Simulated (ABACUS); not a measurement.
# Fe (P6_3/mmc) in ABACUS: equation of state

How stiff is Fe in PBEsol, and what volume does it want? The cell is scaled to several volumes.

All numbers are computed with ABACUS 3.10.1; they aren't measurements. Logs are shortened: lines on timing, memory, paths and dates and some standing lists are left out, and cuts for length are marked.

## (1) The crystal as given

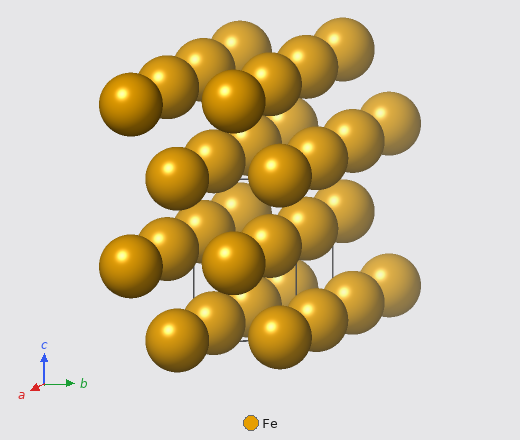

The structure, seen slightly off an axis (iron amber).

This isn't the form of Fe at room conditions, which is bcc.

## (2) Equation of state, PBEsol, collinear spin, ferromagnetic start, 9.27 Å³/atom (volume scaled by 0.94)

INPUT reads:

```
INPUT_PARAMETERS
suffix              Fe
calculation         scf
basis_type          pw
pseudo_dir          ./
symmetry            1
dft_functional      pbesol
ecutwfc             90
pseudo_rcut         7
nspin               2
nbands              23
ks_solver           dav
smearing_method     fd
smearing_sigma      0.00367493
scf_thr             1e-08
scf_nmax            100
mixing_type         broyden
mixing_beta         0.4
cal_force           1
cal_stress          1
kpar                4
```

STRU reads:

```
ATOMIC_SPECIES
Fe 55.8450 Fe.upf

LATTICE_CONSTANT
1.8897261246

LATTICE_VECTORS
2.3844669570 0.0000000000 0.0000000000
-1.1922334785 2.0650089592 0.0000000000
0.0000000000 0.0000000000 3.7635056374

ATOMIC_POSITIONS
Direct

Fe
0.0
2
0.6666666667 0.3333333333 0.7500000000 1 1 1 mag 3
0.3333333333 0.6666666667 0.2500000000 1 1 1 mag 3
```

KPT reads:

```
K_POINTS
0
Gamma
12 12 7 0 0 0
```

Potentials or basis: PseudoDojo NC SR 0.4.1 PBEsol standard, plane waves.

Started as:

```console
$ OMP_NUM_THREADS=1 mpirun -np 4 abacus > log
```

running log:

```text
ABACUS v3.10.1

               Atomic-orbital Based Ab-initio Computation at UStc

 ------------------------------------------------------------------------------------

 READING GENERAL INFORMATION
                           global_out_dir = OUT.Fe/
                           global_in_card = INPUT
                               pseudo_dir = ./
                              orbital_dir =
                                    DSIZE = 4
                                    GSIZE = 1

 READING UNITCELL INFORMATION
                                    ntype = 1
                  lattice constant (Bohr) = 1.88973
              lattice constant (Angstrom) = 1

 READING ATOM TYPE 1
                               atom label = Fe
                      L=0, number of zeta = 1
                      L=1, number of zeta = 1
                      L=2, number of zeta = 1
             number of atom for this type = 2
               magnetization of element 1 = 3

                        TOTAL ATOM NUMBER = 2
DIRECT COORDINATES
    atom                   x                   y                   z     mag                  vx                  vy                  vz
taud_Fe1            0.6666666667        0.3333333333        0.7500000000  3.0000        0.0000000000        0.0000000000        0.0000000000
taud_Fe2            0.3333333333        0.6666666667        0.2500000000  3.0000        0.0000000000        0.0000000000        0.0000000000

                          Volume (Bohr^3) = 125.055
                             Volume (A^3) = 18.5313

 Lattice vectors: (Cartesian coordinate: in unit of a_0)
             +2.38447                  +0                  +0
             -1.19223            +2.06501                  +0
                   +0                  +0            +3.76351
 Reciprocal vectors: (Cartesian coordinate: in unit of 2 pi/a_0)
            +0.419381            +0.24213                  -0
                   -0           +0.484259                  -0
                   +0                  -0            +0.26571
 The esolver type has been set to : ksdft_pw

                PAO radial cut off (Bohr) = 7

 Read in pseudopotential file is Fe.upf
                     pseudopotential type = NC
          exchange-correlation functional = PBESOL
                 nonlocal core correction = 1
                        valence electrons = 16
                                     lmax = 2
                           number of zeta = 4
                     number of projectors = 6
                           L of projector = 0
                           L of projector = 0
                           L of projector = 1
                           L of projector = 1
                           L of projector = 2
                           L of projector = 2
     initial pseudo atomic orbital number = 20
 The readin total magnetization is 6

 SETUP THE ELECTRONS NUMBER
            electron number of element Fe = 16
      total electron number of element Fe = 32
            AUTOSET number of electrons:  = 32
                           occupied bands = 16
                                   NBANDS = 23
                                   NLOCAL = 18

%%%%%%%%%%%%%%%%%%%%%%%%%%%%%%%%%%%%%%%%%%%%%%%%%%%%%%%%%%%%%%%%%%%%%%%%%%%%%%%%%%%%%%%%%%%%%%%%%%%%%%%%%%
 Warning: the number of valence electrons in pseudopotential > 8 for Fe: [Ar] 3d6 4s2
 Pseudopotentials with additional electrons can yield (more) accurate outcomes, but may be less efficient.
 If you're confident that your chosen pseudopotential is appropriate, you can safely ignore this warning.
%%%%%%%%%%%%%%%%%%%%%%%%%%%%%%%%%%%%%%%%%%%%%%%%%%%%%%%%%%%%%%%%%%%%%%%%%%%%%%%%%%%%%%%%%%%%%%%%%%%%%%%%%%

 SETUP THE PLANE WAVE BASIS
 energy cutoff for charge/potential (unit:Ry) = 360
            fft grid for charge/potential = [ 27, 27, 45 ]
                        fft grid division = [ 1, 1, 1 ]
        big fft grid for charge/potential = [ 27, 27, 45 ]
                                     nbxx = 32805
                                     nrxx = 32805

 SETUP PLANE WAVES FOR CHARGE/POTENTIAL
                    number of plane waves = 14401
                         number of sticks = 499

 PARALLEL PW FOR CHARGE/POTENTIAL
     PROC   COLUMNS(POT)             PW
        1            499          14401
 --------------- sum -------------------
        1            499          14401
                            number of |g| = 755
                                  max |g| = 32.5384
                                  min |g| = 0

----------- Double Check Mixing Parameters Begin ------------
mixing_type: broyden
mixing_beta: 0.4
mixing_gg0: 1
mixing_gg0_min: 0.1
mixing_beta_mag: 1.6
mixing_gg0_mag: 0
mixing_ndim: 8
----------- Double Check Mixing Parameters End ------------

 LATTICE VECTORS: (CARTESIAN COORDINATE: IN UNIT OF A0)
             +2.38447                  +0                  +0
[... 81 lines left out ...]

[... K-POINTS CARTESIAN COORDINATES: 38 rows ...]

[... K-POINTS DIRECT COORDINATES: 38 rows ...]

 SETUP PLANE WAVES FOR WAVE FUNCTIONS
     energy cutoff for wavefunc (unit:Ry) = 90
              fft grid for wave functions = [ 27, 27, 45 ]
                    number of plane waves = 2707
                         number of sticks = 163

 PARALLEL PW FOR WAVE FUNCTIONS
     PROC   COLUMNS(POT)             PW
        1            163           2707
 --------------- sum -------------------
        1            163           2707

 SETUP NONLOCAL PSEUDOPOTENTIALS IN PLANE WAVE BASIS
 Fe non-local projectors:
 projector 1 L=0
 projector 2 L=0
 projector 3 L=1
 projector 4 L=1
 projector 5 L=2
 projector 6 L=2
      TOTAL NUMBER OF NONLOCAL PROJECTORS = 36

 Init Non-Local PseudoPotential table :
 Init Non-Local-Pseudopotential done.

                                     npwx = 1816

 Make real space PAO into reciprocal space.
       max mesh points in Pseudopotential = 701
     dq(describe PAO in reciprocal space) = 0.01
                                    max q = 1143

 number of pseudo atomic orbitals for Fe is 4
WARNING: norm of atomic wavefunction # 3 of atomic type Fe is 0.999977, renormalized
WARNING: norm of atomic wavefunction # 4 of atomic type Fe is 0.996725, renormalized

 -------------------------------------------
 SELF-CONSISTENT
 -------------------------------------------
                                 init_chg = atomic

 PW ALGORITHM --------------- ION=   1  ELEC=   1--------------------------------
 Notice: Threshold on eigenvalues was too large.
 hsover_error=0.32 > DRHO=0.159837
 Origin diag ethr = 0.01
 New diag ethr = 0.00049949
          total magnetism (Bohr mag/cell) = 3.62979
       absolute magnetism (Bohr mag/cell) = 3.65144
                        nelec for spin up = 17.8149
                      nelec for spin down = 14.1851

 Density error is 0.161662525305
                          Error Threshold = 0.000499490460325
----------------------------------------------------------
     Energy           Rydberg                 eV
----------------------------------------------------------
 E_KohnSham     -500.7678929935      -6813.2967201653
 E_Harris       -505.1484156064      -6872.8967879193
 E_Fermi        1.7819991644         24.2453424670
----------------------------------------------------------

 PW ALGORITHM --------------- ION=   1  ELEC=   2--------------------------------
          total magnetism (Bohr mag/cell) = 1.60403716295
       absolute magnetism (Bohr mag/cell) = 1.84037394438
                        nelec for spin up = 16.8020185815
                      nelec for spin down = 15.1979814185
[... 123 lines left out ...]
 PW ALGORITHM --------------- ION=   1  ELEC=  10--------------------------------
          total magnetism (Bohr mag/cell) = -3.793664008e-05
       absolute magnetism (Bohr mag/cell) = 5.54772344409e-05
                        nelec for spin up = 15.9999810317
                      nelec for spin down = 16.0000189683

 Density error is 1.8154806607e-09
                          Error Threshold = 2.28509440092e-10
----------------------------------------------------------
     Energy           Rydberg                 eV
----------------------------------------------------------
 E_KohnSham     -500.8635006535      -6814.5975291145
 E_KS(sigma->0) -500.8628454693      -6814.5886148763
 E_Harris       -500.8635273979      -6814.5978929899
 E_band         -20.6618649873       -281.1190951335
 E_one_elec     -166.1331005217      -2260.3567935014
 E_Hartree      108.2804236577       1473.2307435987
 E_xc           -70.5088370859       -959.3219437221
 E_Ewald        -372.5006763353      -5068.1317070135
 E_entropy(-TS) -0.0013103684        -0.0178284763
 E_descf        0.0000000000         0.0000000000
 E_exx          0.0000000000         0.0000000000
 E_Fermi        1.7285016420         23.5174713341
----------------------------------------------------------

 charge density convergence is achieved
 final etot is -6814.5975291 eV
 EFERMI = 23.517471334 eV

 STATE ENERGY(eV) AND OCCUPATIONS    NSPIN == 2
SPIN UP :
 1/19 kpoint (Cartesian) = 0.0000 0.0000 0.0000 (1797 pws)
       1       -63.6757    0.000992063
       2       -63.4722    0.000992063
       3       -30.2639    0.000992063
       4       -29.5106    0.000992063
       5       -29.5106    0.000992063
       6       -29.3776    0.000992063
[... 15 lines left out ...]
      22        45.4641        0.00000
      23        49.3392        0.00000
[... 102 lines left out ...]
       1       -63.5189     0.00595238
       2       -63.4359     0.00595238
       3       -30.0611     0.00595238
       4       -29.9170     0.00595238
       5       -29.9087     0.00595238
       6       -29.6800     0.00595238
[... 15 lines left out ...]
      22        35.8224        0.00000
      23        40.1575        0.00000

[... levels at 32 further k points ...]

------------------------------------------------------------------------------------------
 TOTAL-FORCE (eV/Angstrom)
------------------------------------------------------------------------------------------
                       Fe1         0.0000000000         0.0000000000         0.0000000000
                       Fe2         0.0000000000         0.0000000000         0.0000000000
------------------------------------------------------------------------------------------

----------------------------------------------------------------
 TOTAL-STRESS (KBAR)
----------------------------------------------------------------
       194.2156901111         0.0000000000         0.0000000000
         0.0000000000       194.2156901199         0.0000000000
         0.0000000000        -0.0000000000       223.3155567210
----------------------------------------------------------------
 TOTAL-PRESSURE: 203.915646 KBAR

 --------------------------------------------
 !FINAL_ETOT_IS -6814.5975291144823132 eV
 --------------------------------------------
```

Run time: 31 s. Hardware: 4 MPI ranks of Intel Xeon Platinum 8259CL at 2.50GHz (Skylake/Cascade Lake), shared host; peak memory 0.4 GiB.

Results:

- Free energy: -6814.5975 eV
- Pressure: 20.4 GPa
- Band gap on the k mesh: none (metal or under the smearing width)
- Net moment: 0.00 μB per cell
- Absolute moment: 0.00 μB per cell

Caveat: the starting moments collapsed, and a magnetic state may lie lower.

## (3) Equation of state, PBEsol, collinear spin, ferromagnetic start, 9.46 Å³/atom (volume scaled by 0.96)

INPUT is that of step 2.

STRU reads:

```
ATOMIC_SPECIES
Fe 55.8450 Fe.upf

LATTICE_CONSTANT
1.8897261246

LATTICE_VECTORS
2.4012595311 0.0000000000 0.0000000000
-1.2006297656 2.0795517550 0.0000000000
0.0000000000 0.0000000000 3.7900100715

ATOMIC_POSITIONS
Direct

Fe
0.0
2
0.6666666667 0.3333333333 0.7500000000 1 1 1 mag 3
0.3333333333 0.6666666667 0.2500000000 1 1 1 mag 3
```

KPT is that of step 2.

Potentials or basis: PseudoDojo NC SR 0.4.1 PBEsol standard, plane waves.

Started as:

```console
$ OMP_NUM_THREADS=1 mpirun -np 4 abacus > log
```

It took 31 s on 4 MPI ranks of Intel Xeon Platinum 8259CL at 2.50GHz (Skylake/Cascade Lake), shared host; peak memory 0.4 GiB.

It converged, with:

| Item | Value |
| --- | --- |
| Free energy | -6814.6376 eV |
| Pressure | 12.0 GPa |
| Band gap on the k mesh | none (metal or under the smearing width) |
| Net moment | 0.00 μB per cell |
| Absolute moment | 0.00 μB per cell |

Caveat: the starting moments collapsed, and a magnetic state may lie lower.

## (4) Equation of state, PBEsol, collinear spin, ferromagnetic start, 9.66 Å³/atom (volume scaled by 0.98)

INPUT is that of step 3.

STRU reads:

```
ATOMIC_SPECIES
Fe 55.8450 Fe.upf

LATTICE_CONSTANT
1.8897261246

LATTICE_VECTORS
2.4178204650 0.0000000000 0.0000000000
-1.2089102325 2.0938939445 0.0000000000
0.0000000000 0.0000000000 3.8161488980

ATOMIC_POSITIONS
Direct

Fe
0.0
2
0.6666666667 0.3333333333 0.7500000000 1 1 1 mag 3
0.3333333333 0.6666666667 0.2500000000 1 1 1 mag 3
```

KPT is that of step 3.

Started as:

```console
$ OMP_NUM_THREADS=1 mpirun -np 4 abacus > log
```

Run time: 31 s. Hardware: 4 MPI ranks of Intel Xeon Platinum 8259CL at 2.50GHz (Skylake/Cascade Lake), shared host; peak memory 0.4 GiB.

Results (log left out):

```
Free energy            : -6814.6582 eV
Pressure               : 4.5 GPa
Band gap on the k mesh : none (metal or under the smearing width)
Net moment             : 0.00 μB per cell
Absolute moment        : 0.00 μB per cell
```

Caveat: the starting moments collapsed, and a magnetic state may lie lower.

## (5) Equation of state, PBEsol, collinear spin, ferromagnetic start, 9.86 Å³/atom

INPUT is that of step 4.

STRU reads:

```
ATOMIC_SPECIES
Fe 55.8450 Fe.upf

LATTICE_CONSTANT
1.8897261246

LATTICE_VECTORS
2.4341575853 0.0000000000 0.0000000000
-1.2170787927 2.1080423057 0.0000000000
0.0000000000 0.0000000000 3.8419344700

ATOMIC_POSITIONS
Direct

Fe
0.0
2
0.6666666667 0.3333333333 0.7500000000 1 1 1 mag 3
0.3333333333 0.6666666667 0.2500000000 1 1 1 mag 3
```

KPT is that of step 4.

Started as:

```console
$ OMP_NUM_THREADS=1 mpirun -np 4 abacus > log
```

It took 32 s on 4 MPI ranks of Intel Xeon Platinum 8259CL at 2.50GHz (Skylake/Cascade Lake), shared host; peak memory 0.4 GiB.

It converged, with:

- Free energy: -6814.6614 eV
- Pressure: -2.1 GPa
- Band gap on the k mesh: none (metal or under the smearing width)
- Net moment: 0.00 μB per cell
- Absolute moment: 0.00 μB per cell

Caveat: the starting moments collapsed, and a magnetic state may lie lower.

## (6) Equation of state, PBEsol, collinear spin, ferromagnetic start, 10.05 Å³/atom (volume scaled by 1.02)

INPUT is that of step 5.

STRU reads:

```
ATOMIC_SPECIES
Fe 55.8450 Fe.upf

LATTICE_CONSTANT
1.8897261246

LATTICE_VECTORS
2.4502783040 0.0000000000 0.0000000000
-1.2251391521 2.1220032576 0.0000000000
0.0000000000 0.0000000000 3.8673784861

ATOMIC_POSITIONS
Direct

Fe
0.0
2
0.6666666667 0.3333333333 0.7500000000 1 1 1 mag 3
0.3333333333 0.6666666667 0.2500000000 1 1 1 mag 3
```

KPT is that of step 5.

Potentials or basis: PseudoDojo NC SR 0.4.1 PBEsol standard, plane waves.

Started as:

```console
$ OMP_NUM_THREADS=1 mpirun -np 4 abacus > log
```

It took 36 s on 4 MPI ranks of Intel Xeon Platinum 8259CL at 2.50GHz (Skylake/Cascade Lake), shared host; peak memory 0.4 GiB.

The run converged. Its results:

```yaml
Free_energy: -6814.6489 eV
Pressure: -8.1 GPa
Band_gap_on_the_k_mesh: none (metal or under the smearing width)
Net_moment: 0.00 μB per cell
Absolute_moment: 0.00 μB per cell
```

Caveat: the starting moments collapsed, and a magnetic state may lie lower.

## (7) Equation of state, PBEsol, collinear spin, ferromagnetic start, 10.25 Å³/atom (volume scaled by 1.04)

INPUT is that of step 6.

STRU reads:

```
ATOMIC_SPECIES
Fe 55.8450 Fe.upf

LATTICE_CONSTANT
1.8897261246

LATTICE_VECTORS
2.4661896479 0.0000000000 0.0000000000
-1.2330948240 2.1357828857 0.0000000000
0.0000000000 0.0000000000 3.8924920371

ATOMIC_POSITIONS
Direct

Fe
0.0
2
0.6666666667 0.3333333333 0.7500000000 1 1 1 mag 3
0.3333333333 0.6666666667 0.2500000000 1 1 1 mag 3
```

KPT is that of step 6.

Started as:

```console
$ OMP_NUM_THREADS=1 mpirun -np 4 abacus > log
```

Wall time 68 s (4 MPI ranks of Intel Xeon Platinum 8259CL at 2.50GHz (Skylake/Cascade Lake), shared host); peak memory 0.4 GiB.

It converged, with:

- Free energy: -6814.6226 eV
- Pressure: -13.5 GPa
- Band gap on the k mesh: none (metal or under the smearing width)
- Net moment: 0.00 μB per cell
- Absolute moment: 0.00 μB per cell

Caveat: the starting moments collapsed, and a magnetic state may lie lower.

## (8) Equation of state, PBEsol, collinear spin, ferromagnetic start, 10.45 Å³/atom (volume scaled by 1.06)

INPUT is that of step 7.

STRU reads:

```
ATOMIC_SPECIES
Fe 55.8450 Fe.upf

LATTICE_CONSTANT
1.8897261246

LATTICE_VECTORS
2.4818982858 0.0000000000 0.0000000000
-1.2409491429 2.1493869651 0.0000000000
0.0000000000 0.0000000000 3.9172856485

ATOMIC_POSITIONS
Direct

Fe
0.0
2
0.6666666667 0.3333333333 0.7500000000 1 1 1 mag 3
0.3333333333 0.6666666667 0.2500000000 1 1 1 mag 3
```

KPT is that of step 7.

Started as:

```console
$ OMP_NUM_THREADS=1 mpirun -np 4 abacus > log
```

Run time: 2.2 min. Hardware: 4 MPI ranks of Intel Xeon Platinum 8259CL at 2.50GHz (Skylake/Cascade Lake), shared host; peak memory 0.4 GiB.

The run converged. Its results:

```yaml
Free_energy: -6814.5838 eV
Pressure: -18.3 GPa
Band_gap_on_the_k_mesh: none (metal or under the smearing width)
Net_moment: 0.00 μB per cell
Absolute_moment: 0.00 μB per cell
```

Caveat: the starting moments collapsed, and a magnetic state may lie lower.

## (9) Equation of state, PBEsol, collinear spin, ferromagnetic start

Potentials or basis: PseudoDojo NC SR 0.4.1 PBEsol standard, plane waves.

No new run: the results of the series are fitted here.

Results:

```
Equilibrium volume                        : 9.80 Å³/atom
Bulk modulus at fixed shape and positions : 325 GPa
Pressure derivative of the bulk modulus   : 4.6
```

Energy against volume, from the lowest point:
| volume (Å³/atom) | energy (meV/atom) |
| --- | --- |
| 9.266 | 31.91 |
| 9.463 | 11.88 |
| 9.660 | 1.58 |
| 9.857 | 0.00 |
| 10.054 | 6.21 |
| 10.251 | 19.39 |
| 10.448 | 38.78 |

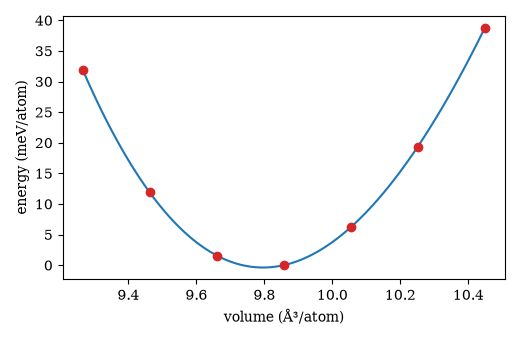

The points and the Birch-Murnaghan fit.

Caveat: the cell was scaled at fixed shape and fractional positions, which overstates the stiffness of a crystal with free parameters, most of all of layers and chains.
